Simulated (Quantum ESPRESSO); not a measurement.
**Run report: VClO, band-structure run (part 1 of 2)**

VClO (6 atoms in the cell), computed with Kohn-Sham DFT of a periodic cell, PBEsol, GBRV 1.5 PBEsol, spin-polarised (Quantum ESPRESSO 7.5).

The structure derives from an entry of the Crystallography Open Database.

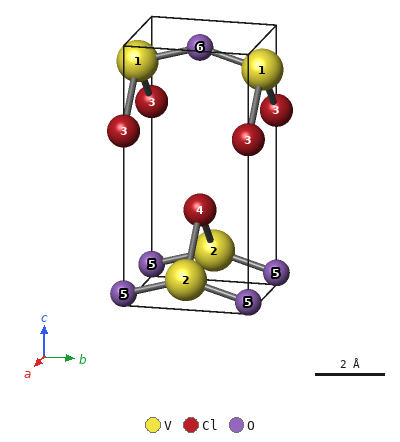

*The structure (ball-and-stick view of the cell of the calculation, seen slightly off an axis; atoms are numbered from 1 in the order of the input). An atom can appear more than once, as a periodic image.*

Near neighbours in the periodic cell (some may lie outside the picture): V has 2 Cl at 2.36 Å and 4 O at 1.97 to 2.08 Å; Cl has 2 V at 2.36 Å; O has 4 V at 1.97 to 2.08 Å.

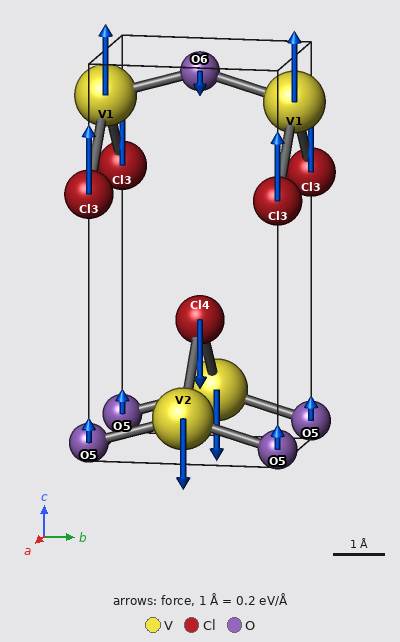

*Forces on the atoms as blue arrows (ball-and-stick view of the cell of the calculation, seen slightly off an axis; atoms are numbered from 1 in the order of the input).*

The largest act on V1, V2 (0.29 eV/Å); Cl3, Cl4 (0.28 eV/Å); O5, O6 (0.10 eV/Å). The geometry is not a stationary point of this energy.

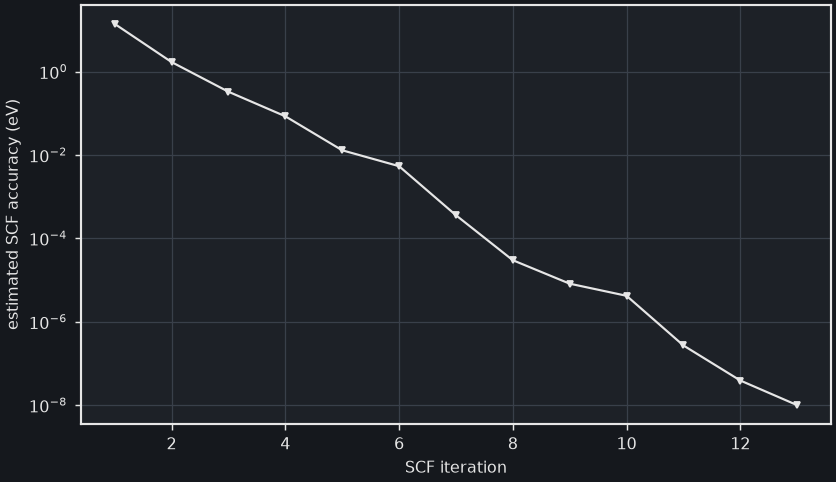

*Convergence of the self-consistent field: estimated SCF accuracy against the iteration.*

The field takes 13 iterations in all.

The input and output of the run follow.

**Input file**
```
&CONTROL
  calculation = 'scf'
  prefix = 'pwscf'
  outdir = './tmp'
  pseudo_dir = './pseudo'
  tprnfor = .true.
  tstress = .true.
  disk_io = 'low'
/
&SYSTEM
  ibrav = 0
  celldm(1) = 8
  nat = 6
  ntyp = 3
  ecutwfc = 45
  ecutrho = 360
  nbnd = 39
  occupations = 'smearing'
  smearing = 'fd'
  degauss = 0.00367493
  nspin = 2
  starting_magnetization(1) = 0.1538
  starting_magnetization(2) = 0
  starting_magnetization(3) = 0
/
&ELECTRONS
  conv_thr = 1.2d-09
  electron_maxstep = 120
  mixing_beta = 0.3
/
ATOMIC_SPECIES
V     50.9415 v_pbesol_v1.4.uspp.F.UPF
Cl    35.4500 cl_pbesol_v1.4.uspp.F.UPF
O     15.9990 o_pbesol_v1.2.uspp.F.UPF
CELL_PARAMETERS alat
  0.7795120264081   0.0000000000000   0.0000000000000
  0.0000000000000   0.8928955938857   0.0000000000000
  0.0000000000000   0.0000000000000   1.8684667057237
ATOMIC_POSITIONS crystal
V      0.5000000000    0.0000000000    0.8852000000
V      0.0000000000    0.5000000000    0.1148000000
Cl     0.0000000000    0.0000000000    0.6721000000
Cl     0.5000000000    0.5000000000    0.3279000000
O      0.0000000000    0.0000000000    0.0458000000
O      0.5000000000    0.5000000000    0.9542000000
K_POINTS automatic
8 7 4 0 0 0
```

**File bands.in**
```
&CONTROL
  calculation = 'bands'
  prefix = 'pwscf'
  outdir = './tmp'
  pseudo_dir = './pseudo'
  disk_io = 'low'
  verbosity = 'high'
/
&SYSTEM
  ibrav = 0
  celldm(1) = 8
  nat = 6
  ntyp = 3
  ecutwfc = 45
  ecutrho = 360
  nbnd = 39
  occupations = 'smearing'
  smearing = 'fd'
  degauss = 0.00367493
  nspin = 2
  starting_magnetization(1) = 0.1538
  starting_magnetization(2) = 0
  starting_magnetization(3) = 0
/
&ELECTRONS
  conv_thr = 1d-08
  electron_maxstep = 120
  mixing_beta = 0.3
  diago_full_acc = .true.
  startingwfc = 'random'
/
ATOMIC_SPECIES
V     50.9415 v_pbesol_v1.4.uspp.F.UPF
Cl    35.4500 cl_pbesol_v1.4.uspp.F.UPF
O     15.9990 o_pbesol_v1.2.uspp.F.UPF
CELL_PARAMETERS alat
  0.7795120264081   0.0000000000000   0.0000000000000
  0.0000000000000   0.8928955938857   0.0000000000000
  0.0000000000000   0.0000000000000   1.8684667057237
ATOMIC_POSITIONS crystal
V      0.5000000000    0.0000000000    0.8852000000
V      0.0000000000    0.5000000000    0.1148000000
Cl     0.0000000000    0.0000000000    0.6721000000
Cl     0.5000000000    0.5000000000    0.3279000000
O      0.0000000000    0.0000000000    0.0458000000
O      0.5000000000    0.5000000000    0.9542000000
K_POINTS crystal
60
 0.0000000000  0.0000000000  0.0000000000 1
 0.0833333333  0.0000000000  0.0000000000 1
 0.1666666667  0.0000000000  0.0000000000 1
 0.2500000000  0.0000000000  0.0000000000 1
 0.3333333333  0.0000000000  0.0000000000 1
 0.4166666667  0.0000000000  0.0000000000 1
 0.5000000000  0.0000000000  0.0000000000 1
 0.5000000000  0.1000000000  0.0000000000 1
 0.5000000000  0.2000000000  0.0000000000 1
 0.5000000000  0.3000000000  0.0000000000 1
 0.5000000000  0.4000000000  0.0000000000 1
 0.5000000000  0.5000000000  0.0000000000 1
 0.4166666667  0.5000000000  0.0000000000 1
 0.3333333333  0.5000000000  0.0000000000 1
 0.2500000000  0.5000000000  0.0000000000 1
 0.1666666667  0.5000000000  0.0000000000 1
 0.0833333333  0.5000000000  0.0000000000 1
 0.0000000000  0.5000000000  0.0000000000 1
 0.0000000000  0.4000000000  0.0000000000 1
 0.0000000000  0.3000000000  0.0000000000 1
 0.0000000000  0.2000000000  0.0000000000 1
 0.0000000000  0.1000000000  0.0000000000 1
 0.0000000000  0.0000000000  0.0000000000 1
 0.0000000000  0.0000000000  0.2500000000 1
 0.0000000000  0.0000000000  0.5000000000 1
 0.0833333333  0.0000000000  0.5000000000 1
 0.1666666667  0.0000000000  0.5000000000 1
 0.2500000000  0.0000000000  0.5000000000 1
 0.3333333333  0.0000000000  0.5000000000 1
 0.4166666667  0.0000000000  0.5000000000 1
 0.5000000000  0.0000000000  0.5000000000 1
 0.5000000000  0.0833333333  0.5000000000 1
 0.5000000000  0.1666666667  0.5000000000 1
 0.5000000000  0.2500000000  0.5000000000 1
 0.5000000000  0.3333333333  0.5000000000 1
 0.5000000000  0.4166666667  0.5000000000 1
 0.5000000000  0.5000000000  0.5000000000 1
 0.4285714286  0.5000000000  0.5000000000 1
 0.3571428571  0.5000000000  0.5000000000 1
 0.2857142857  0.5000000000  0.5000000000 1
 0.2142857143  0.5000000000  0.5000000000 1
 0.1428571429  0.5000000000  0.5000000000 1
 0.0714285714  0.5000000000  0.5000000000 1
 0.0000000000  0.5000000000  0.5000000000 1
 0.0000000000  0.4166666667  0.5000000000 1
 0.0000000000  0.3333333333  0.5000000000 1
 0.0000000000  0.2500000000  0.5000000000 1
 0.0000000000  0.1666666667  0.5000000000 1
 0.0000000000  0.0833333333  0.5000000000 1
 0.0000000000  0.0000000000  0.5000000000 1
 0.0000000000  0.5000000000  0.0000000000 1
 0.0000000000  0.5000000000  0.2500000000 1
 0.0000000000  0.5000000000  0.5000000000 1
 0.5000000000  0.0000000000  0.5000000000 1
 0.5000000000  0.0000000000  0.3333333333 1
 0.5000000000  0.0000000000  0.1666666667 1
 0.5000000000  0.0000000000  0.0000000000 1
 0.5000000000  0.5000000000  0.0000000000 1
 0.5000000000  0.5000000000  0.2500000000 1
 0.5000000000  0.5000000000  0.5000000000 1
```

Launch command:
```bash
OMP_NUM_THREADS=1 mpirun -n 2 pw.x -nk 2 -in pw.in > pw.out
OMP_NUM_THREADS=1 mpirun -n 2 pw.x -nk 2 -in bands.in > bands.out
```

**What the program printed**
```
This program is part of the open-source Quantum ESPRESSO suite
     for quantum simulation of materials; please cite
         "P. Giannozzi et al., J. Phys.:Condens. Matter 21 395502 (2009);
         "P. Giannozzi et al., J. Phys.:Condens. Matter 29 465901 (2017);
         "P. Giannozzi et al., J. Chem. Phys. 152 154105 (2020);
          URL
     in publications or presentations arising from this work. More details at

     Message from routine setup:
     using ibrav=0 with symmetry is DISCOURAGED, use correct ibrav instead

     K-points division:     npool     =       2
     Subspace diagonalization in iterative solution of the eigenvalue problem:
     a serial algorithm will be used

     G-vector sticks info
     --------------------
     sticks:   dense  smooth     PW     G-vecs:    dense   smooth      PW
     Sum        1279     645    199                76861    27179    4537

     Using Slab Decomposition

     bravais-lattice index     =            0
     lattice parameter (alat)  =       8.0000  a.u.
     unit-cell volume          =     665.8537 (a.u.)^3
     number of atoms/cell      =            6
     number of atomic types    =            3
     number of electrons       =        52.00
     number of Kohn-Sham states=           39
     kinetic-energy cutoff     =      45.0000  Ry
     charge density cutoff     =     360.0000  Ry
     scf convergence threshold =      1.2E-09
     mixing beta               =       0.3000
     number of iterations used =            8  plain     mixing
     Exchange-correlation= SLA  PW   PSX  PSC
                           (   1   4  10   8   0   0   0)

     celldm(1)=   8.000000  celldm(2)=   0.000000  celldm(3)=   0.000000
     celldm(4)=   0.000000  celldm(5)=   0.000000  celldm(6)=   0.000000

     crystal axes: (cart. coord. in units of alat)
               a(1) = (   0.779512   0.000000   0.000000 )
               a(2) = (   0.000000   0.892896   0.000000 )
               a(3) = (   0.000000   0.000000   1.868467 )

     reciprocal axes: (cart. coord. in units 2 pi/alat)
               b(1) = (  1.282854  0.000000  0.000000 )
               b(2) = (  0.000000  1.119952  0.000000 )
               b(3) = (  0.000000  0.000000  0.535198 )

     PseudoPot. # 1 for V  read from file:
     v_pbesol_v1.4.uspp.F.UPF
     Pseudo is Ultrasoft + core correction, Zval = 13.0
     Generated by new atomic code, or converted to UPF format
     Using radial grid of  853 points,  6 beta functions with:
                l(1) =   0
                l(2) =   0
                l(3) =   1
                l(4) =   1
                l(5) =   2
                l(6) =   2
     Q(r) pseudized with  8 coefficients,  rinner =    1.100   1.100   1.100
                                                       1.100   1.100

     PseudoPot. # 2 for Cl read from file:
     cl_pbesol_v1.4.uspp.F.UPF
     Pseudo is Ultrasoft + core correction, Zval =  7.0
     Generated by new atomic code, or converted to UPF format
     Using radial grid of  909 points,  6 beta functions with:
                l(1) =   0
                l(2) =   0
                l(3) =   1
                l(4) =   1
                l(5) =   2
                l(6) =   2
     Q(r) pseudized with  8 coefficients,  rinner =    1.300   1.300   1.300
                                                       1.300   1.300

     PseudoPot. # 3 for O  read from file:
     o_pbesol_v1.2.uspp.F.UPF
     Pseudo is Ultrasoft + core correction, Zval =  6.0
     Generated by new atomic code, or converted to UPF format
     Using radial grid of  737 points,  5 beta functions with:
                l(1) =   0
                l(2) =   0
                l(3) =   1
                l(4) =   1
                l(5) =   2
     Q(r) pseudized with  8 coefficients,  rinner =    0.900   0.900   0.900
                                                       0.900   0.900

     atomic species   valence    mass     pseudopotential
     V                13.00    50.94150     V ( 1.00)
     Cl                7.00    35.45000     Cl( 1.00)
     O                 6.00    15.99900     O ( 1.00)

     Starting magnetic structure
     atomic species   magnetization
     V               0.154
     Cl              0.000
     O               0.000

      8 Sym. Ops., with inversion, found ( 4 have fractional translation)

   Cartesian axes

     site n.     atom                  positions (alat units)
         1        V      tau(   1) = (   0.3897560   0.0000000   1.6539667  )
         2        V      tau(   2) = (   0.0000000   0.4464478   0.2145000  )
         3        Cl     tau(   3) = (   0.0000000   0.0000000   1.2557965  )
         4        Cl     tau(   4) = (   0.3897560   0.4464478   0.6126702  )
         5        O      tau(   5) = (   0.0000000   0.0000000   0.0855758  )
         6        O      tau(   6) = (   0.3897560   0.4464478   1.7828909  )
```

Run time: the PBEsol band structure behind this (6 atoms in its input) took 5 min of wall time on 2 MPI ranks of Arm Neoverse V2. The host was shared with other jobs.
